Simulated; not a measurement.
Nudged elastic band of Zr6SiN8 (part 1 of 2)

The run: nudged elastic band of Zr6SiN8 (defect cell, 15 atoms in the cell). Method and program: DFT PBE, scalar-relativistic, plane waves, PAW, no spin polarisation.

The structure derives from a Materials Project entry. The run did not end well. It belongs to a series of runs on one base structure; here: climbing-image band for the jump of Si by 3.25 A.

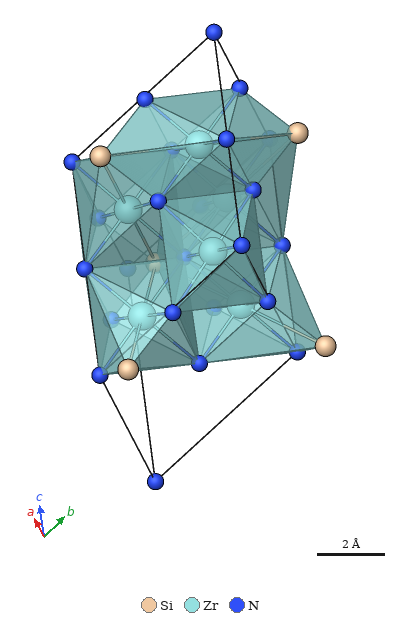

*The structure as given in the input (polyhedral view of the cell of the calculation, seen at an oblique angle; polyhedra are completed across the faces of the cell). An atom can appear more than once, as a periodic image.*

### What the run reported

- outcome: not converged
- highest image above the start (band not converged): −0.254 eV
- highest image above the end: −0.254 eV
- hardware: 4 threads of Arm Neoverse V2, 24 GiB of memory available, shared host
- wall time: 10 min (CPU time 26 min)
- peak memory: 2.4 GiB

### What went wrong

The run did not converge: “NEB band stopped at iteration 7: every band force meets `neb.f_tol`, and the climbing image lies 0.25 eV below image 0, an end point whose force meets `neb.f_tol`, so the climbing image is not the path's top. Start a new band with more images (`neb.images`), from another end point if image 0 is no minimum, or under a lower `neb.f_tol` if many atoms move together …” Its last values aren't those of a finished run.

### The input
```yaml
crystal:
  lattice:
    - [4.5945978679, 0.0, -4.5945978679]
    - [0.0, 4.5945978679, -4.5945978679]
    - [4.5945978679, 4.5945978679, 0.0]
  atoms:
    - { symbol: Si, position: [0.25, 0.25, 0.75] }
    - { symbol: Zr, position: [0.25, 0.75, 0.75] }
    - { symbol: Zr, position: [0.25, 0.75, 0.25] }
    - { symbol: Zr, position: [0.75, 0.25, 0.75] }
    - { symbol: Zr, position: [0.75, 0.25, 0.25] }
    - { symbol: Zr, position: [0.75, 0.75, 0.75] }
    - { symbol: Zr, position: [0.75, 0.75, 0.25] }
    - { symbol: "N", position: [-0.0099527214, 0.5099527214, 0.511520863] }
    - { symbol: "N", position: [-0.0099527214, 0.5099527214, -0.011520863] }
    - { symbol: "N", position: [-0.009197317, 0.990802683, 0.509197317] }
    - { symbol: "N", position: [0.002318762, 1.002318762, -0.002318762] }
    - { symbol: "N", position: [0.497681238, 0.497681238, 0.502318762] }
    - { symbol: "N", position: [0.509197317, 0.509197317, -0.009197317] }
    - { symbol: "N", position: [0.5099527214, 0.9900472786, 0.511520863] }
    - { symbol: "N", position: [0.5099527214, 0.9900472786, -0.011520863] }
basis:
  ecutwfc: 420
  xc_grid: 2
kpoints:
  mp_grid: { grid: [4, 4, 4], shift: [0.0, 0.0, 0.0] }
hamiltonian:
  xc: pbe
scf:
  occupations: { method: gaussian, width: 0.1 }
output:
  forces: true
neb:
  images: 5
  f_tol: 0.05
  max_iterations: 70
  order_check: false
  final_atoms:
    - { symbol: Si, position: [0.25, 0.25, 0.25] }
    - { symbol: Zr, position: [0.25, 0.75, 0.75] }
    - { symbol: Zr, position: [0.25, 0.75, 0.25] }
    - { symbol: Zr, position: [0.75, 0.25, 0.75] }
    - { symbol: Zr, position: [0.75, 0.25, 0.25] }
    - { symbol: Zr, position: [0.75, 0.75, 0.75] }
    - { symbol: Zr, position: [0.75, 0.75, 0.25] }
    - { symbol: "N", position: [-0.009955288, 0.509955288, 0.4884809503] }
    - { symbol: "N", position: [-0.009955288, 0.509955288, 0.0115190497] }
    - { symbol: "N", position: [0.002313901, 1.002313901, 0.497686099] }
    - { symbol: "N", position: [-0.0091975186, 0.9908024814, 0.0091975186] }
    - { symbol: "N", position: [0.5091975186, 0.5091975186, 0.4908024814] }
    - { symbol: "N", position: [0.497686099, 0.497686099, 0.002313901] }
    - { symbol: "N", position: [0.509955288, 0.990044712, 0.4884809503] }
    - { symbol: "N", position: [0.509955288, 0.990044712, 0.0115190497] }
```

Launch command:
```bash
dft run input.yaml --threads 4 --pin off --max-ram 10240MiB --backend cpu --events-out ev --progress --plain --runs-dir out
```

### What the program printed
```
Warning: neb: disabling space-group detection — the band's intermediate images generally break the endpoint symmetry, so no spatial operation reduces the k-mesh or symmetrises the density, except that a semilocal band can use its path's symmetry ahead of convergence; time reversal is kept, so that k and −k are solved as one point where they differ and the mesh holds both, and exact exchange and, on two spinor components, a DFT+U term hold to it where the run has them: on two components no moment then forms, and a state that bears one, which a typed moment (crystal.atoms[].spin; refused beside efield: under a hybrid functional) reaches, can lie lower, under hf by electronvolts; crystal.symmetry.detect: false (a key that needs symmetry detection or time reversal refuses this as the deck is read) with time_reversal: false beside it drops time reversal too
Engine: dft, aarch64-unknown-linux-gnu
Pseudopotentials: kind: paw
Pseudopotential: Si, paw, valence charge 4, recommended cutoff 420 eV (normal), Si.paw
Pseudopotential: Zr, paw, valence charge 12, recommended cutoff 420 eV (normal), Zr.paw
Pseudopotential: N, paw, valence charge 5, recommended cutoff 420 eV (normal), N.paw
Functional definition: PBE
  parameter kappa = 0.804
  parameter beta = 0.06672455060314922
  exchange = pbe_x(kappa = kappa, mu = beta*pi^2/3)
  correlation = pbe_c(beta = beta)
parallel-image band execution: 4 concurrent image workers
NEB image 0
Crystal: 15 atoms, lattice volume = 193.987 Å³
Basis set: ecut = 420 eV, 3767 PW (Γ), exchange–correlation on 90×90×90 points (8 copies of the dense FFT grid, shifted against one another)
Bands: 73, of which v1, the nominal top of the filled ones, is band 58 counted from 1 (57 counted from 0)
Symmetry: 1 space group operations
k-points: 36 of 64 (time reversal used)
Non-local potential: Si, projectors of the file, l = 0: 2, l = 1: 2, l = 2: 2
Non-local potential: Zr, projectors of the file, l = 0: 3, l = 1: 2, l = 2: 2, l = 3: 2
Non-local potential: N, projectors of the file, l = 0: 2, l = 1: 2, l = 2: 1
PAW form: soft (Blöchl's): semilocal exchange-correlation on the pseudo side does not see the compensation charge
PAW one-centre angular grid: Si, 110 points (default); XC on 64 Gauss nodes
PAW one-centre angular grid: Zr, 590 points (default); XC on 64 Gauss nodes
PAW one-centre angular grid: N, 110 points (default); XC on 64 Gauss nodes
Initial density: superposition of atomic densities (neutral atoms: chi_scale 0, normalization atom), corrected by the library's trained network
Initial wavefunctions: pseudopotential atomic-orbital guess
Functional: x = pbe(κ = 0.804, μ = 0.2195149727645171), c = pbe(β = 0.06672455060314922)
SCF iter   1: F=—  HF=-28829.607103 eV  |F-HF|=—  |Δ(HF+E_count)|=         —  Δρ=4.72e-3  dr2=8.36e-2  ethr=1.77e-3  ⟨swp⟩=4.7  Hψ=9918  notcnv=0  defer=10
preconditioner: auto → LDOS  [metal: Δε(μ)=0.065 eV  Ē_g=8.708 eV  σ=0.100 eV  W_gap=0.33  n_scr=58 (ndim 8)  ℏωp=22.0 eV  f_vac=0.017  D(μ)=5.30/eV (n_scr^D=26)  β→1.0]
SCF iter   2: F=—  HF=-28829.589080 eV  |F-HF|=—  |Δ(HF+E_count)|=   1.80e-2  Δρ=2.80e-3  dr2=2.13e-2  ethr=7.20e-5  ⟨swp⟩=2.0  Hψ=4133  notcnv=0  defer=11
SCF iter   3: F=—  HF=-28829.585980 eV  |F-HF|=—  |Δ(HF+E_count)|=   3.10e-3  Δρ=1.37e-3  dr2=6.32e-3  ethr=1.83e-5  ⟨swp⟩=2.0  Hψ=3502  notcnv=0  defer=11
SCF iter   4: F=—  HF=-28829.584801 eV  |F-HF|=—  |Δ(HF+E_count)|=   1.18e-3  Δρ=5.44e-4  dr2=1.20e-3  ethr=5.45e-6  ⟨swp⟩=2.0  Hψ=3425  notcnv=0  defer=11
SCF iter   5: F=—  HF=-28829.584498 eV  |F-HF|=—  |Δ(HF+E_count)|=   3.02e-4  Δρ=1.63e-4  dr2=1.01e-4  ethr=1.04e-6  ⟨swp⟩=2.0  Hψ=3300  notcnv=0  defer=11
SCF iter   6: F=—  HF=-28829.584472 eV  |F-HF|=—  |Δ(HF+E_count)|=   2.69e-5  Δρ=4.78e-5  dr2=6.17e-6  ethr=8.72e-8  ⟨swp⟩=2.0  Hψ=3491  notcnv=0  defer=11
SCF iter   7: F=—  HF=-28829.584692 eV  |F-HF|=—  |Δ(HF+E_count)|=   2.21e-4  Δρ=1.23e-5  dr2=3.37e-7  ethr=5.32e-9  ⟨swp⟩=2.0  Hψ=3568  notcnv=0  defer=15
SCF iter   8: F=-28829.584692 eV  HF=-28829.584692 eV  |F-HF|=1.17e-8  |Δ(HF+E_count)|=   7.87e-9  Δρ=3.13e-6  dr2=2.14e-8  ethr=8.62e-11  ⟨swp⟩=5.0  Hψ=8385  notcnv=0
SCF 1 converged in 8 iterations: F = -28829.584692 eV  dr2 = 2.14e-8
  greatest PAW one-centre occupation: 0.995 electrons in one spin orbital (limit 2), on the Zr atom at site 5 (counted from 0), in its partial waves of l = 0
NSCF: frozen V_eff on 36 k-points
NEB image 6
SCF iter   1: F=—  HF=-28829.607035 eV  |F-HF|=—  |Δ(HF+E_count)|=         —  Δρ=4.72e-3  dr2=8.36e-2  ethr=1.77e-3  ⟨swp⟩=4.7  Hψ=9952  notcnv=0  defer=9
preconditioner: auto → LDOS  [metal: Δε(μ)=0.064 eV  Ē_g=8.708 eV  σ=0.100 eV  W_gap=0.33  n_scr=58 (ndim 8)  ℏωp=22.0 eV  f_vac=0.017  D(μ)=5.30/eV (n_scr^D=26)  β→1.0]
SCF iter   2: F=—  HF=-28829.589099 eV  |F-HF|=—  |Δ(HF+E_count)|=   1.79e-2  Δρ=2.80e-3  dr2=2.13e-2  ethr=7.21e-5  ⟨swp⟩=2.0  Hψ=4131  notcnv=0  defer=11
SCF iter   3: F=—  HF=-28829.585991 eV  |F-HF|=—  |Δ(HF+E_count)|=   3.11e-3  Δρ=1.38e-3  dr2=6.37e-3  ethr=1.84e-5  ⟨swp⟩=2.0  Hψ=3503  notcnv=0  defer=11
SCF iter   4: F=—  HF=-28829.584805 eV  |F-HF|=—  |Δ(HF+E_count)|=   1.19e-3  Δρ=5.46e-4  dr2=1.22e-3  ethr=5.49e-6  ⟨swp⟩=2.0  Hψ=3417  notcnv=0  defer=11
SCF iter   5: F=—  HF=-28829.584498 eV  |F-HF|=—  |Δ(HF+E_count)|=   3.07e-4  Δρ=1.65e-4  dr2=1.03e-4  ethr=1.05e-6  ⟨swp⟩=2.0  Hψ=3293  notcnv=0  defer=11
SCF iter   6: F=—  HF=-28829.584474 eV  |F-HF|=—  |Δ(HF+E_count)|=   2.42e-5  Δρ=4.85e-5  dr2=6.30e-6  ethr=8.89e-8  ⟨swp⟩=2.0  Hψ=3509  notcnv=0  defer=11
SCF iter   7: F=—  HF=-28829.584690 eV  |F-HF|=—  |Δ(HF+E_count)|=   2.16e-4  Δρ=1.24e-5  dr2=3.38e-7  ethr=5.43e-9  ⟨swp⟩=2.0  Hψ=3567  notcnv=0  defer=15
SCF iter   8: F=-28829.584690 eV  HF=-28829.584690 eV  |F-HF|=1.20e-8  |Δ(HF+E_count)|=   1.16e-8  Δρ=3.17e-6  dr2=2.19e-8  ethr=8.62e-11  ⟨swp⟩=5.0  Hψ=8388  notcnv=0
SCF 2 converged in 8 iterations: F = -28829.584690 eV  dr2 = 2.19e-8
[... from here on the iterations of each SCF are left out, up to the last one ...]
NSCF: frozen V_eff on 36 k-points
NEB end point (image 0): max|allowed force component| = 1.862e-2 eV/Å (the criterion of neb.relax_end_points is 1.000e-2)
NEB end point (image 6): max|allowed force component| = 1.865e-2 eV/Å (the criterion of neb.relax_end_points is 1.000e-2)
NEB image 1
preconditioner: auto → LDOS  [metal: Δε(μ)=0.044 eV  Ē_g=8.710 eV  σ=0.100 eV  W_gap=0.24  n_scr=58 (ndim 8)  ℏωp=22.0 eV  f_vac=0.015  D(μ)=7.08/eV (n_scr^D=58)  β→1.0]
SCF 3 converged in 9 iterations: F = -28829.558310 eV  dr2 = 4.07e-8
NEB image 2
preconditioner: auto → LDOS  [metal: Δε(μ)=0.021 eV  Ē_g=8.746 eV  σ=0.100 eV  W_gap=0.12  n_scr=58 (ndim 8)  ℏωp=22.0 eV  f_vac=0.011  D(μ)=5.97/eV (n_scr^D=50)  β→1.0]
SCF 4 converged in 10 iterations: F = -28829.301447 eV  dr2 = 2.75e-8
NEB image 3
preconditioner: auto → Kerker (q_TF=auto, 2.504 Å⁻¹)  [metal: Δε(μ)=0.016 eV  Ē_g=8.765 eV  σ=0.100 eV  W_gap=0.09  n_scr=58 (ndim 8)  ℏωp=22.0 eV  f_vac=0.006  D(μ)=4.12/eV (n_scr^D=26)]
SCF 5 converged in 10 iterations: F = -28829.079142 eV  dr2 = 6.73e-9
NEB image 4
SCF 6 converged in 10 iterations: F = -28829.301474 eV  dr2 = 2.83e-8
NEB image 5
preconditioner: auto → LDOS  [metal: Δε(μ)=0.044 eV  Ē_g=8.710 eV  σ=0.100 eV  W_gap=0.24  n_scr=58 (ndim 8)  ℏωp=22.0 eV  f_vac=0.016  D(μ)=7.08/eV (n_scr^D=58)  β→1.0]
SCF 7 converged in 9 iterations: F = -28829.558306 eV  dr2 = 4.15e-8
NEB iter   1: max|band force component| = 1.920e0 eV/Å  barrier→ = 0.5056 eV  barrier← = 0.5055 eV  Δτ_max = 0.1360 Å  (64 SCF iters)
NEB image 1
Initial density: handed on by an earlier stage of this run
Initial wavefunctions: those handed on with the density
preconditioner: auto → LDOS  [metal: Δε(μ)=0.036 eV  Ē_g=8.758 eV  σ=0.100 eV  W_gap=0.20  n_scr=58 (ndim 8)  ℏωp=22.0 eV  f_vac=0.017  D(μ)=5.85/eV (n_scr^D=50)  β→1.0]
SCF 8 converged in 9 iterations: F = -28829.825348 eV  dr2 = 7.51e-8
NEB image 2
preconditioner: auto → LDOS  [metal: Δε(μ)=0.009 eV  Ē_g=8.855 eV  σ=0.100 eV  W_gap=0.05  n_scr=58 (ndim 8)  ℏωp=22.0 eV  f_vac=0.013  D(μ)=7.26/eV (n_scr^D=58)  β→1.0]
SCF 9 converged in 11 iterations: F = -28829.828627 eV  dr2 = 8.10e-8
NEB image 3
preconditioner: auto → Kerker (q_TF=auto, 2.504 Å⁻¹)  [metal: Δε(μ)=0.019 eV  Ē_g=8.882 eV  σ=0.100 eV  W_gap=0.11  n_scr=58 (ndim 8)  ℏωp=22.0 eV  f_vac=0.009  D(μ)=5.00/eV (n_scr^D=26)]
SCF 10 converged in 11 iterations: F = -28829.561323 eV  dr2 = 1.72e-8
NEB image 4
SCF 11 converged in 11 iterations: F = -28829.828590 eV  dr2 = 8.06e-8
NEB image 5
SCF 12 converged in 9 iterations: F = -28829.825333 eV  dr2 = 7.67e-8
NEB iter   2: max|band force component| = 1.515e0 eV/Å  barrier→ = 0.0234 eV  barrier← = 0.0234 eV  Δτ_max = 0.1052 Å  (51 SCF iters)
[... from here on the SCF iterations and repeated set-up lines of each step are left out, up to the last step ...]
NEB image 1
SCF 13 converged in 9 iterations: F = -28829.932254 eV  dr2 = 7.97e-9
NEB image 2
SCF 14 converged in 10 iterations: F = -28830.004032 eV  dr2 = 8.01e-8
NEB image 3
SCF 15 converged in 10 iterations: F = -28829.818675 eV  dr2 = 6.49e-8
NEB image 4
SCF 16 converged in 10 iterations: F = -28830.004018 eV  dr2 = 8.17e-8
NEB image 5
SCF 17 converged in 9 iterations: F = -28829.932228 eV  dr2 = 9.37e-9
NEB iter   3: max|band force component| = 6.848e-1 eV/Å  barrier→ = 0.0000 eV  barrier← = 0.0000 eV  Δτ_max = 0.0594 Å  (48 SCF iters)
NEB image 1
SCF 18 converged in 9 iterations: F = -28830.073051 eV  dr2 = 7.62e-9
NEB image 2
SCF 19 converged in 9 iterations: F = -28830.013054 eV  dr2 = 8.96e-8
NEB image 3
SCF 20 converged in 7 iterations: F = -28829.834175 eV  dr2 = 6.28e-8
NEB image 4
SCF 21 converged in 9 iterations: F = -28830.013049 eV  dr2 = 9.60e-8
NEB image 5
SCF 22 converged in 9 iterations: F = -28830.073034 eV  dr2 = 8.04e-9
NEB iter   4: max|band force component| = 4.717e-1 eV/Å  barrier→ = -0.2495 eV  barrier← = -0.2495 eV  CI = image 3  Δτ_max = 0.0433 Å  (43 SCF iters)
NEB image 1
SCF 23 converged in 9 iterations: F = -28830.129947 eV  dr2 = 1.34e-8
NEB image 2
SCF 24 converged in 9 iterations: F = -28830.027310 eV  dr2 = 5.55e-8
NEB image 3
SCF 25 converged in 8 iterations: F = -28829.838432 eV  dr2 = 1.21e-8
NEB image 4
SCF 26 converged in 9 iterations: F = -28830.027307 eV  dr2 = 5.49e-8
NEB image 5
SCF 27 converged in 9 iterations: F = -28830.129939 eV  dr2 = 1.37e-8
NEB iter   5: max|band force component| = 1.672e-1 eV/Å  barrier→ = -0.2537 eV  barrier← = -0.2537 eV  CI = image 3  Δτ_max = 0.0324 Å  (44 SCF iters)
NEB image 1
SCF 28 converged in 8 iterations: F = -28830.150100 eV  dr2 = 7.76e-8
NEB image 2
SCF 29 converged in 9 iterations: F = -28830.038731 eV  dr2 = 2.90e-8
NEB image 3
SCF 30 converged in 7 iterations: F = -28829.838752 eV  dr2 = 2.14e-8
NEB image 4
SCF 31 converged in 9 iterations: F = -28830.038731 eV  dr2 = 2.88e-8
NEB image 5
SCF 32 converged in 8 iterations: F = -28830.150094 eV  dr2 = 7.87e-8
NEB iter   6: max|band force component| = 7.931e-2 eV/Å  barrier→ = -0.2541 eV  barrier← = -0.2541 eV  CI = image 3  Δτ_max = 0.0083 Å  (41 SCF iters)
NEB image 1
preconditioner: auto → LDOS  [metal: Δε(μ)=0.019 eV  Ē_g=8.773 eV  σ=0.100 eV  W_gap=0.11  n_scr=58 (ndim 8)  ℏωp=22.0 eV  f_vac=0.017  D(μ)=6.28/eV (n_scr^D=58)  β→1.0]
SCF 33 converged in 8 iterations: F = -28830.152042 eV  dr2 = 1.05e-8
NEB image 2
preconditioner: auto → LDOS  [metal: Δε(μ)=0.013 eV  Ē_g=8.840 eV  σ=0.100 eV  W_gap=0.08  n_scr=58 (ndim 8)  ℏωp=22.0 eV  f_vac=0.013  D(μ)=7.17/eV (n_scr^D=58)  β→1.0]
SCF 34 converged in 7 iterations: F = -28830.038954 eV  dr2 = 4.23e-8
NEB image 3
preconditioner: auto → Kerker (q_TF=auto, 2.504 Å⁻¹)  [metal: Δε(μ)=0.066 eV  Ē_g=8.820 eV  σ=0.100 eV  W_gap=0.35  n_scr=58 (ndim 8)  ℏωp=22.0 eV  f_vac=0.009  D(μ)=4.24/eV (n_scr^D=26)]
SCF 35 converged in 5 iterations: F = -28829.838794 eV  dr2 = 3.98e-8
NEB image 4
SCF 36 converged in 7 iterations: F = -28830.038954 eV  dr2 = 3.79e-8
NEB image 5
iter 1 solved again at ethr=8.50e-7 eV; its pass at ethr=3.10e-3 eV (dr2=9.87e-4 eV) is discarded
SCF iter   1: F=—  HF=-28830.152072 eV  |F-HF|=—  |Δ(HF+E_count)|=         —  Δρ=7.05e-4  dr2=9.86e-4  ethr=8.50e-7  ⟨swp⟩=2.0  Hψ=10166  notcnv=0
SCF iter   2: F=—  HF=-28830.151892 eV  |F-HF|=—  |Δ(HF+E_count)|=   1.81e-4  Δρ=3.41e-4  dr2=2.47e-4  ethr=8.50e-7  ⟨swp⟩=2.1  Hψ=4469  notcnv=0
SCF iter   3: F=—  HF=-28830.151818 eV  |F-HF|=—  |Δ(HF+E_count)|=   7.34e-5  Δρ=1.01e-4  dr2=3.89e-5  ethr=2.13e-7  ⟨swp⟩=2.0  Hψ=4497  notcnv=0
SCF iter   4: F=—  HF=-28830.152039 eV  |F-HF|=—  |Δ(HF+E_count)|=   2.20e-4  Δρ=5.63e-5  dr2=1.57e-5  ethr=3.36e-8  ⟨swp⟩=2.6  Hψ=4172  notcnv=0
SCF iter   5: F=—  HF=-28830.152037 eV  |F-HF|=—  |Δ(HF+E_count)|=   1.78e-6  Δρ=3.74e-5  dr2=5.88e-6  ethr=1.35e-8  ⟨swp⟩=1.7  Hψ=2900  notcnv=0
SCF iter   6: F=—  HF=-28830.152036 eV  |F-HF|=—  |Δ(HF+E_count)|=   9.32e-7  Δρ=2.22e-5  dr2=1.50e-6  ethr=5.07e-9  ⟨swp⟩=2.0  Hψ=3710  notcnv=0
SCF iter   7: F=—  HF=-28830.152036 eV  |F-HF|=—  |Δ(HF+E_count)|=   2.67e-7  Δρ=7.76e-6  dr2=1.36e-7  ethr=1.29e-9  ⟨swp⟩=2.0  Hψ=3707  notcnv=0
SCF iter   8: F=-28830.152036 eV  HF=-28830.152036 eV  |F-HF|=2.39e-9  |Δ(HF+E_count)|=   8.96e-9  Δρ=2.51e-6  dr2=9.82e-9  ethr=8.62e-11  ⟨swp⟩=4.0  Hψ=8135  notcnv=0
SCF 37 converged in 8 iterations: F = -28830.152036 eV  dr2 = 9.82e-9
NEB image 1
NSCF: frozen V_eff on 36 k-points
NEB image 2
NSCF: frozen V_eff on 36 k-points
NEB image 4
NSCF: frozen V_eff on 36 k-points
NEB image 5
NSCF: frozen V_eff on 36 k-points
NEB image 3
NSCF: frozen V_eff on 36 k-points
the band table was solved once a step of the walk had ended and its energy, with any forces and stress, was formed, with the checks that follow a solve (10362 applications of the Hamiltonian). They found nothing against the state; the energy, forces and stress were not computed again (output.eigenvalues in the input reference)
NEB iter   7: max|band force component| = 2.938e-2 eV/Å  barrier→ = -0.2541 eV  barrier← = -0.2541 eV  CI = image 3  Δτ_max = 0.0000 Å  (35 SCF iters)
```

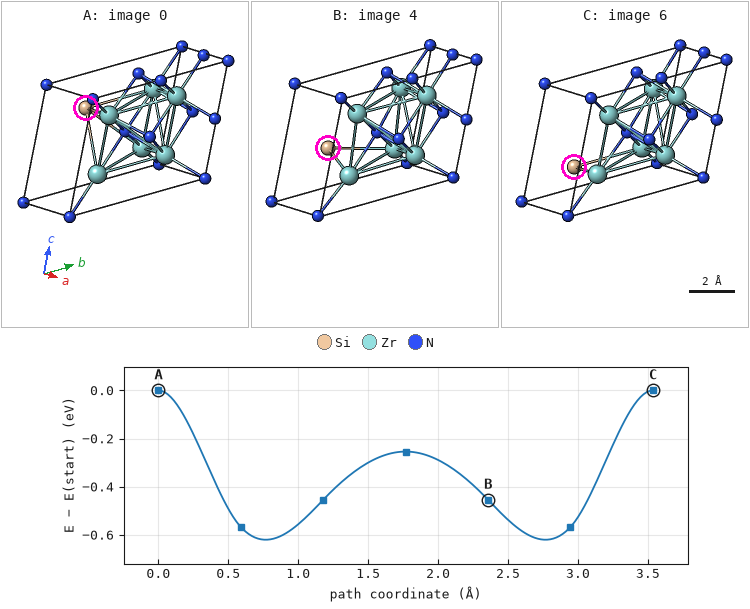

*Images of the last band (counted from 0; ball-and-stick, reduced simulation cell, seen slightly off an axis), with the moving atom and its periodic copies ringed, above the energy along the path; the line is a cubic interpolation that uses the forces.*

No image lies above both ends; the end is 0.000 eV above the start. The path is 3.54 Å long, and Si1 moves most (3.25 Å). The band had not converged after 7 iterations.
